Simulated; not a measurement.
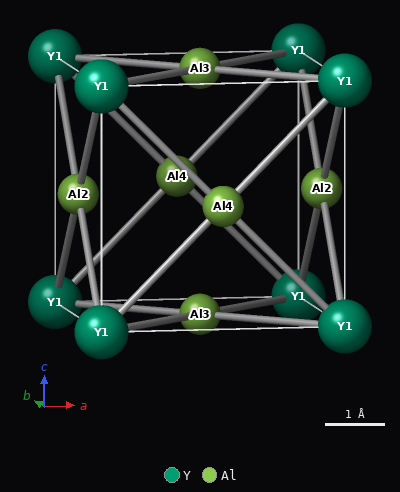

Fig. 1: The structure of the first run (ball-and-stick view of the cell of the calculation, seen slightly off an axis; atoms are numbered from 1 in the order of the input).

## YAl3: a changed input and its effect

System: YAl3 (Pm-3m, 4 atoms in the cell).
Method of the first run: DFT, r2SCAN, PAW with the program's default frozen-core files, scalar-relativistic, no spin polarisation.

The structure derives from a Materials Project entry. Text and figures count atoms from 1; the logs count them from 0 in places.

The input, the first run:
```yaml
crystal:
  lattice:
    - [4.24003056, 0.0, 0.0]
    - [0.0, 4.24003056, 0.0]
    - [0.0, 0.0, 4.24003056]
  atoms:
    - { symbol: "Y", position: [0.0, 0.0, 0.0] }
    - { symbol: Al, position: [0.0, 0.5, 0.5] }
    - { symbol: Al, position: [0.5, 0.5, 0.0] }
    - { symbol: Al, position: [0.5, 0.0, 0.5] }
kpoints:
  mp_grid: { grid: [9, 9, 9] }
scf:
  occupations: { method: fermi_dirac, width: 0.05 }
hamiltonian:
  xc: r2scan
  pseudopotentials: { kind: paw }
output:
  forces: true
  stress: true
  write_density: true
  write_potential: true
  elf: true
  volumetric_format: npy
relax:
  f_tol: 0.005
  max_steps: 50
  cell: {}
```

Launched with:
```bash
dft run input.yaml --threads 1 --pin off --max-ram 3072MiB --backend cpu --events-out ev --progress --plain --runs-dir out
```

Hardware: 1 thread of AMD EPYC (Zen 5), 64 GiB of memory available, shared host.

Output, shortened to warnings, some set-up lines, iterations and results (the first run):
```
Basis set: ecut = 500 eV, 1935 PW (Γ), exchange–correlation on 128×128×128 points (64 copies of the dense FFT grid, shifted against one another)
Symmetry: 48 space group operations
k-points: 35 of 729
Initial density: superposition of atomic densities (neutral atoms: chi_scale 0, normalization atom), corrected by the library's trained network
[...]
SCF iter   1: F=—  HF=-5482.648329 eV  |F-HF|=—  |Δ(HF+E_count)|=         —  Δρ=4.15e-3  dr2=1.53e-2  dr2_τ=1.79e-2  ethr=1.77e-3  ⟨swp⟩=5.8  Hψ=2919  notcnv=0
SCF iter   2: F=—  HF=-5482.732801 eV  |F-HF|=—  |Δ(HF+E_count)|=   8.45e-2  Δρ=2.97e-3  dr2=7.28e-3  dr2_τ=6.20e-5  ethr=7.66e-5  ⟨swp⟩=2.0  Hψ=1260  notcnv=0
SCF iter   3: F=—  HF=-5482.732340 eV  |F-HF|=—  |Δ(HF+E_count)|=   4.61e-4  Δρ=4.26e-4  dr2=1.88e-4  dr2_τ=8.22e-5  ethr=3.64e-5  ⟨swp⟩=2.0  Hψ=808  notcnv=0
SCF iter   4: F=—  HF=-5482.732546 eV  |F-HF|=—  |Δ(HF+E_count)|=   2.07e-4  Δρ=1.78e-4  dr2=4.10e-5  dr2_τ=3.99e-7  ethr=9.42e-7  ⟨swp⟩=2.8  Hψ=886  notcnv=0
SCF iter   5: F=—  HF=-5482.732556 eV  |F-HF|=—  |Δ(HF+E_count)|=   9.28e-6  Δρ=5.31e-5  dr2=1.58e-6  dr2_τ=5.45e-7  ethr=2.05e-7  ⟨swp⟩=2.0  Hψ=702  notcnv=0
[... 18 lines ...]
SCF iter   3: F=—  HF=-5482.732728 eV  |F-HF|=—  |Δ(HF+E_count)|=   8.29e-9  Δρ=6.27e-7  dr2=2.44e-10  dr2_τ=8.11e-11  ethr=6.98e-11  ⟨swp⟩=2.1  Hψ=718  notcnv=0
SCF iter   4: F=—  HF=-5482.732728 eV  |F-HF|=—  |Δ(HF+E_count)|=  6.87e-10  Δρ=2.61e-7  dr2=6.58e-11  dr2_τ=2.53e-12  ethr=1.00e-12  ⟨swp⟩=6.4  Hψ=2248  notcnv=0
SCF iter   5: F=-5482.732728 eV  HF=-5482.732728 eV  |F-HF|=3.64e-12  |Δ(HF+E_count)|=  1.66e-10  Δρ=6.46e-8  dr2=4.57e-12  dr2_τ=2.83e-13  ethr=1.00e-12  ⟨swp⟩=5.6  Hψ=1943  …
SCF 4 converged in 5 iterations: F = -5482.732728 eV  dr2 = 4.57e-12
relax step   4: F+E_penalty+E_count = -5482.73272783 eV  Δ(F+E_penalty+E_count) = -2.579e-5 eV  max|allowed force component| = 3.164e-31 eV/Å  Δτ_max = 0.0000 Å  P = -0.001 …
basis re-selected at this cell: Δ(F+E_penalty+E_count) = -2.579e-5 eV, ΔP = -0.000 GPa vs the last step (what re-selecting the basis moved, of the pressure what is left beyond the Pulay correction that the steps carried, after the strain that the cell walked since its last selection, with what the …
SCF converged after 5 iterations
Free energy (F): -5482.732728 eV
Harris-Foulkes:  -5482.732728 eV  (|F-HF|=3.64e-12)
Internal energy: -5482.717569 eV  (E = F + TS)
E sigma→0 (E₀):  -5482.725148 eV
Entropy (-TS):   -0.015159 eV (-3.790 meV/atom)
Fermi energy:    9.170900 eV
--- Per-component energies (eV) ---
  E_band       = -86.234327
  E_kinetic    = 376.245974
  E_local      = -691.571222  (includes V_loc(G=0)·N_el)
  E_nonlocal   = 79.146738
  E_hartree    = 255.455502
  E_xc         = -278.976828
  E_vxc        = -316.377919  (∫ρ·V_xc dr)
  E_paw        = -4261.311116  (= ΣΔE_a)
  E_vpaw       = -60.156620  (= ΣTr[D̂ρ^β])
  E_aug_tail   = 0.000001  (compensation charges beyond the density's cutoff)
  E_vtau       = 15.567711  (kinetic-family band-sum trace: ∫τ·v_τ [+ j·A + Jᵃ·Aᵃ] dr)
  E_ewald      = -961.372340
  E_core_change = -0.334278  (= ΣΔE_core)
  E_smearing   = -0.015159  (= −TS)
  E_closure    = -0.000000  (closes the sum)
  Σ components = -5482.732728   (vs F -5482.732728, Δ=0.00e0)
--- Forces (eV/Å), atoms counted from 1 ---
  atom   1  Y      0.00000000     0.00000000    -0.00000000
  atom   2  Al     0.00000000     0.00000000    -0.00000000
  atom   3  Al    -0.00000000    -0.00000000     0.00000000
  atom   4  Al     0.00000000    -0.00000000     0.00000000
  max |Σ_I F_I| component: 1.64e-31 eV/Å
--- Stress (GPa, compression-positive) ---
       -0.001115       0.000000       0.000000
        0.000000      -0.001115      -0.000000
        0.000000      -0.000000      -0.001115
  P = ⅓ Tr σ = -0.0011 GPa (-0.011 kbar)
--- Relaxed structure (3 steps of the walk, 3 accepted, 1 SCFs on fresh bases) ---
  F+E_penalty+E_count = -5482.73272783 eV   max|allowed force component| = 3.164e-31 eV/Å   (the final SCF, on the basis selected at the relaxed cell)
  cell:  # Å, volume = 76.4514 Å³
    - [4.24419408925671, 9.830267424476516e-35, -1.6049416203226965e-35]
    - [1.3040150665121908e-34, 4.24419408925671, -1.6049416203226965e-35]
[...]
```

The input of the second run differs as follows (lines with − go, lines with + come):
```diff
-  occupations: { method: fermi_dirac, width: 0.05 }
+  occupations: { method: tetrahedron }
-  write_density: true
-  write_potential: true
-  elf: true
-  volumetric_format: npy
```

Predict how the results change.

The energy of the second run (smearing taken to zero) is 2.5 meV per atom lower, which measures how much it depends on this numerical setting. The SCF takes 27 iterations over all geometry steps against 20.

Output, shortened to warnings, some set-up lines, iterations and results (the second run):
```
Warning: relax: with tetrahedron occupations the Hellmann–Feynman forces and the energy need not agree along the walk (scf.occupations.method in the input reference, under Limitations); prefer a smearing scheme for the relaxation and re-run the relaxed geometry with tetrahedron occupations for the final energies/DOS
Warning: output.forces, output.stress, relax.cell or npt_langevin: where a Kohn–Sham band that disperses or a degenerate level is filled in part under the method tetrahedron, the forces or the stress that this run publishes need not agree with its energy (scf.occupations.method in the input reference, under Limitations); prefer a smearing scheme for the forces or the stress
Basis set: ecut = 500 eV, 1935 PW (Γ), exchange–correlation on 128×128×128 points (64 copies of the dense FFT grid, shifted against one another)
Symmetry: 48 space group operations
k-points: 35 of 729
Initial density: superposition of atomic densities (neutral atoms: chi_scale 0, normalization atom), corrected by the library's trained network
[...]
SCF iter   1: F=—  HF=-5482.651053 eV  |F-HF|=—  |Δ(HF+E_count)|=         —  Δρ=4.27e-3  dr2=1.86e-2  dr2_τ=1.82e-2  ethr=1.77e-3  ⟨swp⟩=6.2  Hψ=3031  notcnv=0
SCF iter   2: F=—  HF=-5482.735133 eV  |F-HF|=—  |Δ(HF+E_count)|=   8.41e-2  Δρ=3.02e-3  dr2=8.26e-3  dr2_τ=6.93e-5  ethr=9.29e-5  ⟨swp⟩=2.0  Hψ=1257  notcnv=0
SCF iter   3: F=—  HF=-5482.734688 eV  |F-HF|=—  |Δ(HF+E_count)|=   4.45e-4  Δρ=4.65e-4  dr2=2.46e-4  dr2_τ=8.08e-5  ethr=4.13e-5  ⟨swp⟩=2.0  Hψ=840  notcnv=0
SCF iter   4: F=—  HF=-5482.734922 eV  |F-HF|=—  |Δ(HF+E_count)|=   2.33e-4  Δρ=1.86e-4  dr2=4.52e-5  dr2_τ=4.14e-7  ethr=1.23e-6  ⟨swp⟩=2.2  Hψ=875  notcnv=0
SCF iter   5: F=—  HF=-5482.734972 eV  |F-HF|=—  |Δ(HF+E_count)|=   5.03e-5  Δρ=5.74e-5  dr2=2.14e-6  dr2_τ=4.30e-7  ethr=2.26e-7  ⟨swp⟩=2.3  Hψ=853  notcnv=0
[... 25 lines ...]
SCF iter   1: F=—  HF=-5482.735081 eV  |F-HF|=—  |Δ(HF+E_count)|=         —  Δρ=2.36e-6  dr2=4.35e-10  dr2_τ=4.08e-9  ethr=8.29e-9  ⟨swp⟩=3.8  Hψ=4826  notcnv=0
SCF iter   2: F=—  HF=-5482.735081 eV  |F-HF|=—  |Δ(HF+E_count)|=   1.48e-8  Δρ=1.25e-6  dr2=1.25e-10  dr2_τ=1.85e-10  ethr=2.18e-12  ⟨swp⟩=2.9  Hψ=1089  notcnv=0
SCF iter   3: F=-5482.735081 eV  HF=-5482.735081 eV  |F-HF|=9.09e-12  |Δ(HF+E_count)|=   1.78e-8  Δρ=4.85e-8  dr2=6.18e-13  dr2_τ=1.12e-12  ethr=1.00e-12  ⟨swp⟩=4.0  Hψ=1700  …
SCF 4 converged in 3 iterations: F = -5482.735081 eV  dr2 = 6.18e-13
relax step   4: F+E_penalty+E_count = -5482.73508131 eV  Δ(F+E_penalty+E_count) = -1.602e-5 eV  max|allowed force component| = 3.369e-31 eV/Å  Δτ_max = 0.0000 Å  P = -0.000 …
basis re-selected at this cell: Δ(F+E_penalty+E_count) = -1.602e-5 eV, ΔP = -0.000 GPa vs the last step (what re-selecting the basis moved, of the pressure what is left beyond the Pulay correction that the steps carried, after the strain that the cell walked since its last selection, with what the …
SCF converged after 3 iterations
Stability not checked: this state was not tested for a lower state beside it, because cold or Methfessel-Paxton smearing, or corrected tetrahedra, fill the levels in a way that the test cannot read (fill_not_monotonic; see scf.lower_state_search)
Free energy (F): -5482.735081 eV
Harris-Foulkes:  -5482.735081 eV  (|F-HF|=9.09e-12)
Internal energy: -5482.735186 eV  (E = F + TS)
E sigma→0 (E₀):  -5482.735081 eV
Entropy (-TS):   0.000105 eV (0.026 meV/atom)
Fermi energy:    9.141817 eV
--- Per-component energies (eV) ---
  E_band       = -85.870032
  E_kinetic    = 376.336277
  E_local      = -691.389166  (includes V_loc(G=0)·N_el)
  E_nonlocal   = 79.141287
  E_hartree    = 255.530318
  E_xc         = -279.011206
  E_vxc        = -316.422882  (∫ρ·V_xc dr)
  E_paw        = -4261.318121  (= ΣΔE_a)
  E_vpaw       = -60.163209  (= ΣTr[D̂ρ^β])
  E_aug_tail   = 0.000001  (compensation charges beyond the density's cutoff)
  E_vtau       = 15.567010  (kinetic-family band-sum trace: ∫τ·v_τ [+ j·A + Jᵃ·Aᵃ] dr)
  E_ewald      = -961.690299
  E_core_change = -0.334278  (= ΣΔE_core)
  E_smearing   = 0.000105  (= −TS)
  E_closure    = 0.000000  (closes the sum)
  Σ components = -5482.735081   (vs F -5482.735081, Δ=0.00e0)
--- Forces (eV/Å), atoms counted from 1 ---
  atom   1  Y      0.00000000    -0.00000000     0.00000000
  atom   2  Al     0.00000000     0.00000000    -0.00000000
  atom   3  Al    -0.00000000    -0.00000000     0.00000000
  atom   4  Al     0.00000000    -0.00000000     0.00000000
  max |Σ_I F_I| component: 3.70e-31 eV/Å
--- Stress (GPa, compression-positive) ---
       -0.000481       0.000000       0.000000
        0.000000      -0.000481      -0.000000
        0.000000      -0.000000      -0.000481
  P = ⅓ Tr σ = -0.0005 GPa (-0.005 kbar)
--- Relaxed structure (3 steps of the walk, 3 accepted, 1 SCFs on fresh bases) ---
  F+E_penalty+E_count = -5482.73508131 eV   max|allowed force component| = 3.369e-31 eV/Å   (the final SCF, on the basis selected at the relaxed cell)
[...]
```

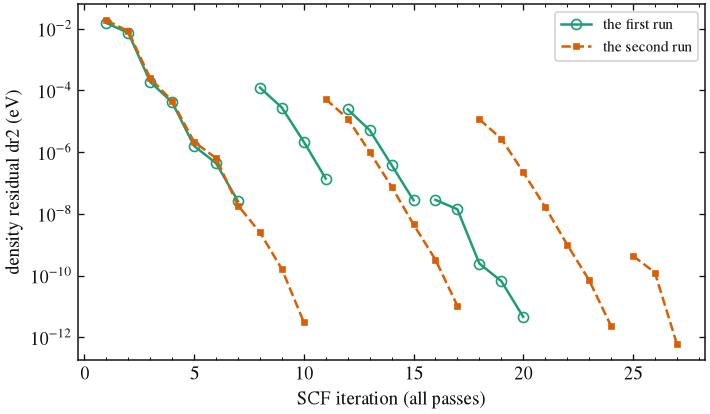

Fig. 2: Convergence of the two runs: density residual dr2 against the SCF iteration. A break in a curve parts two SCF passes. The first run takes 20 iterations in all, and the second run takes 27.

The two runs side by side:

```csv
quantity,the first run,the second run
outcome,converged,converged
free energy per atom (eV),−1370.6832,−1370.6838
"energy per atom, smearing taken to zero (eV)",−1370.6813,−1370.6838
pressure (GPa),0.00,0.00
volume per atom (Å³),19.11,19.09
largest force (eV/Å),0.000,0.000
SCF iterations,20,27
irreducible k-points,35,35
wall time (shared host),7.9 s,7.9 s
```

For the second run: Warnings: forces and stress from tetrahedron occupations may miss the slope of the energy.
